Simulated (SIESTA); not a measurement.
# A series of single points on Ge

System: Ge (I4₁/amd, 2 atoms in the cell).
Method: Kohn-Sham DFT of a periodic cell, vdW-DF-cx, PseudoDojo 0.4 standard, converted to PSML, no spin polarisation (SIESTA 5.4.2).

The 7 runs differ only in the geometry, by an even scaling of the cell at fixed fractional positions. The structure derives from a Materials Project entry.

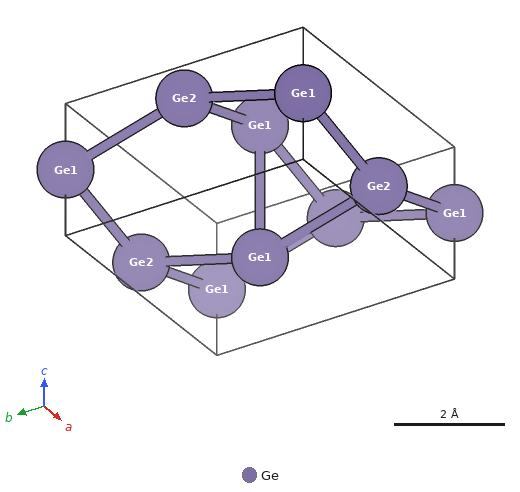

Figure 1. The structure of run 4 (ball-and-stick view of the cell 2 times as large as that of the calculation, set on its symmetry axes, seen at an oblique angle; atoms are numbered from 1 in the order of the input).

## Input of run 4
```
SystemName                      Ge
SystemLabel                     Ge
NumberOfSpecies                 1
NumberOfAtoms                   2
%block ChemicalSpeciesLabel
  1  32 Ge
%endblock ChemicalSpeciesLabel

LatticeConstant                 1.0 Ang
%block LatticeVectors
    -2.5744897190     2.5744897190     1.3974126432
     2.5744897190    -2.5744897190     1.3974126432
     2.5744897190     2.5744897190    -1.3974126432
%endblock LatticeVectors
AtomicCoordinatesFormat         Fractional
%block AtomicCoordinatesAndAtomicSpecies
     0.5000000000     0.5000000000     0.0000000000  1  Ge
     0.2500000000     0.7500000000     0.5000000000  1  Ge
%endblock AtomicCoordinatesAndAtomicSpecies

%block kgrid.MonkhorstPack
   11   0   0  0.0
    0  11   0  0.0
    0   0  11  0.0
%endblock kgrid.MonkhorstPack
XC.Functional                   VDW
XC.Authors                      BH
PAO.BasisSize                   DZP
PAO.EnergyShift                 0.002 Ry
Mesh.Cutoff                     800 Ry
OccupationFunction              FD
ElectronicTemperature           0.05 eV
MaxSCFIterations                120
SCF.MustConverge                false
SCF.Mixer.Method                Pulay
SCF.Mixer.Weight                0.25
SCF.Mixer.History               8
SCF.DM.Tolerance                5.0e-05
SCF.H.Tolerance                 1.0e-03 eV
WriteForces                     true
Charge.Mulliken                 end
```

Command:
```bash
siesta Ge.fdf > Ge.out 2>&1
```

Run 6 differs from it as follows:
```diff
-    -2.5744897190     2.5744897190     1.3974126432
-     2.5744897190    -2.5744897190     1.3974126432
-     2.5744897190     2.5744897190    -1.3974126432
+    -2.6083684688     2.6083684688     1.4158017605
+     2.6083684688    -2.6083684688     1.4158017605
+     2.6083684688     2.6083684688    -1.4158017605
```

## Results, with one run withheld

| run | volume per atom (Å³) | free energy per atom, from the lowest run given (meV) | pressure (GPa) |
| --- | --- | --- | --- |
| 1 | 17.413 | 61.07 | 10.29 |
| 2 | 17.783 | 40.20 | 7.92 |
| 3 | 18.154 | 24.13 | 6.01 |
| 4 | 18.524 | 12.21 | 4.35 |
| 5 | 18.895 | 4.19 | 2.50 |
| 6 | 19.265 | ? | ? |
| 7 | 19.636 | 0.00 | 0.00 |

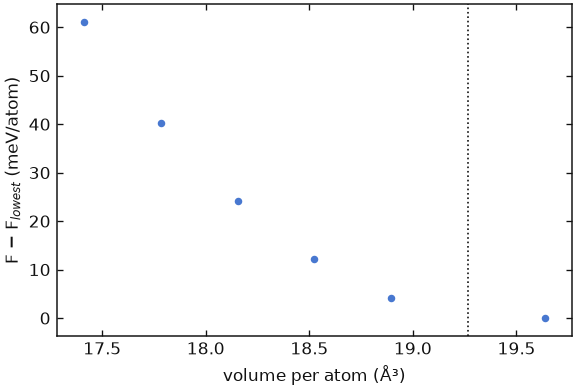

Figure 2. Free energy per atom of the runs given; the dotted line marks run 6.

Fit the runs given and predict run 6.

A cubic polynomial in V^(−2/3) (the Birch–Murnaghan form), fitted to the 6 runs given, misses them by at most 0.11 meV per atom. With x = V^(−2/3) − 0.14360 Å⁻², it reads F = 16.382 + 5959 x + 5.0747e+05 x² − 4.3484e+06 x³ (meV per atom). At run 6 it gives 0.30 meV per atom, and the run itself gives 0.69. The slope of the fit gives a pressure −dF/dV of 0.91 GPa there, and the run prints 0.70 GPa. The two needn't agree exactly: the fit is approximate, and the printed stress carries an error of its own. The fit has its minimum at 19.482 Å³ per atom, where V d²F/dV² gives 80.7 GPa. Cell shape and fractional positions are held, so this is the stiffness under even scaling; the relaxed bulk modulus wasn't computed.

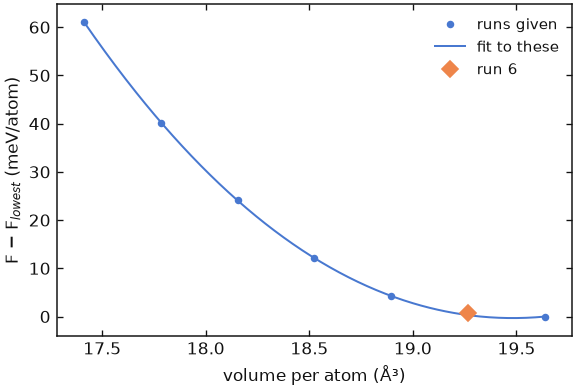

Figure 3. The fit and the withheld run.

## Some lines of the output (run 6)
```
[...]
outcell: Cell volume (Ang**3)        :     38.5301
stepf: Fermi-Dirac step function
siesta: Etot    =     -4857.720803
siesta: FreeEng =     -4857.728311
        iscf     Eharris(eV)        E_KS(eV)     FreeEng(eV)     dDmax    Ef(eV) dHmax(eV)
siesta: E_KS(eV) =            -4857.7399
siesta: E_KS - E_eggbox =     -4857.7399
siesta: Etot    =     -4857.739872
siesta: FreeEng =     -4857.747282
siesta:         Fermi =      -5.087896
siesta: Cell volume =         38.530117 Ang**3
    Orbital volume contribution        =           2.842348 eV
```

Notes on the run: xc_check: WARNING: Pseudopotential generated with GGA PBE functional. Points of doubt noted for this run: mulliken charges of long orbitals. With a small basis of atomic orbitals these values can differ much from converged plane-wave results.

Time and hardware: 7 timed runs behind this (vdW-DF-cx single point; inputs of 2 atoms) took 2.6 to 3.1 min of wall time each (median 2.9 min), on one thread of Arm Neoverse V2. The hosts were shared with other jobs.
